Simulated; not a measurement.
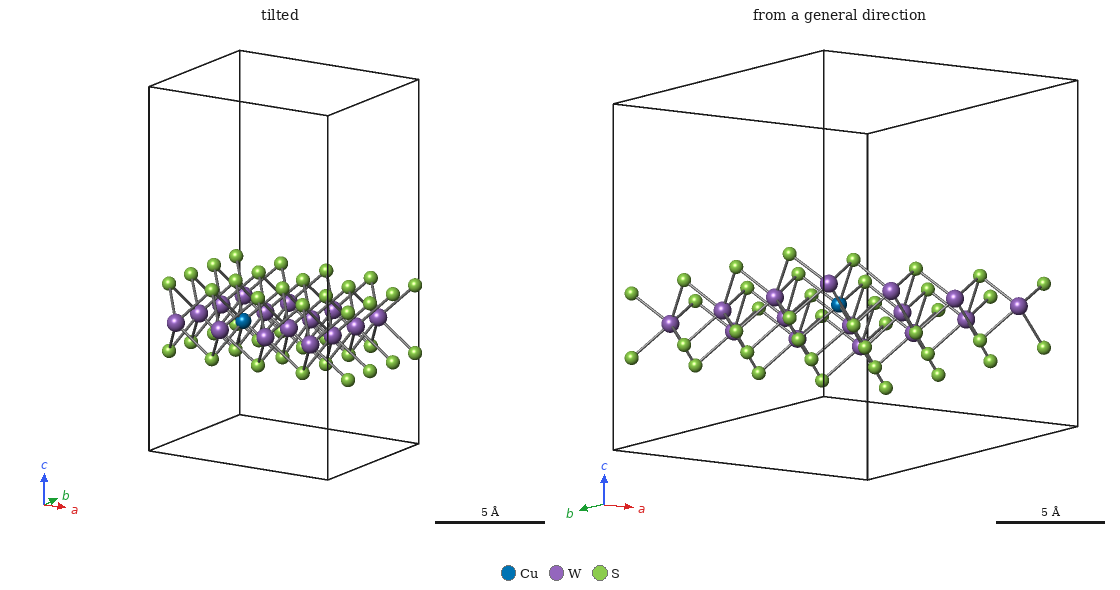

Drawn in the ball-and-stick manner and seen slightly off an axis and from a general direction. Atoms at the boundary of the supercell (the box) are drawn once for each face, edge or corner they touch. The host is WS₂, in a cell of 48 sites, and the cell carries a charge of +1.

### What kind of defect was put in?

Copper on a tungsten site (a substitutional impurity). It is bonded to six S in a trigonal prismatic arrangement at about 2.5 Å. Some metal-metal contacts may not be counted.

Electronic-structure method: DFT PBE+D3(BJ), scalar-relativistic, plane waves, PAW. Parameters: E_cut = 420 eV, k-points on a 2×2×2 grid, Gaussian smearing of 0.01 eV, collinear spins.

### Is the defect spin-polarised?

No net moment in this solution.

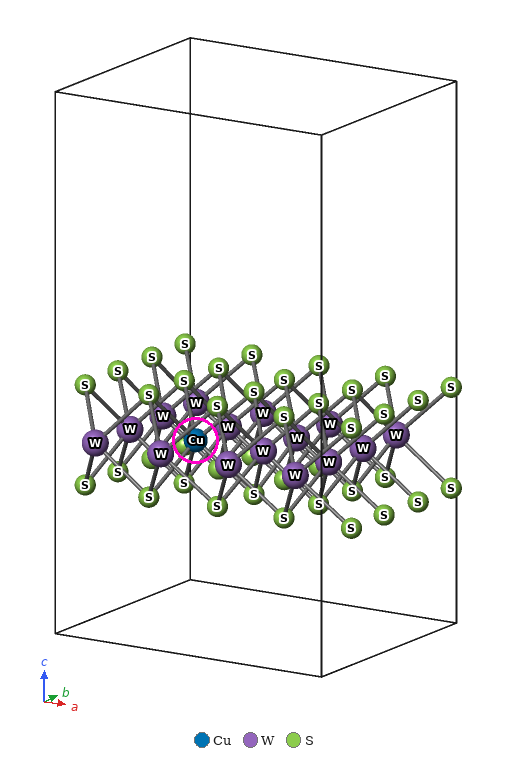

The same cell with a ring at the defect's site.

The atoms were relaxed in the host's cell with the program, DFT PBE+D3(BJ), scalar-relativistic, plane waves, PAW.

The PBE+D3(BJ) relaxation behind this (48 atoms in its input) needed 3.2 min (wall time) on 4 threads of Intel Xeon 6975P-C (Granite Rapids), with a peak memory of 8.2 GiB. The machine was shared, so the time is rough. The program was a development build.
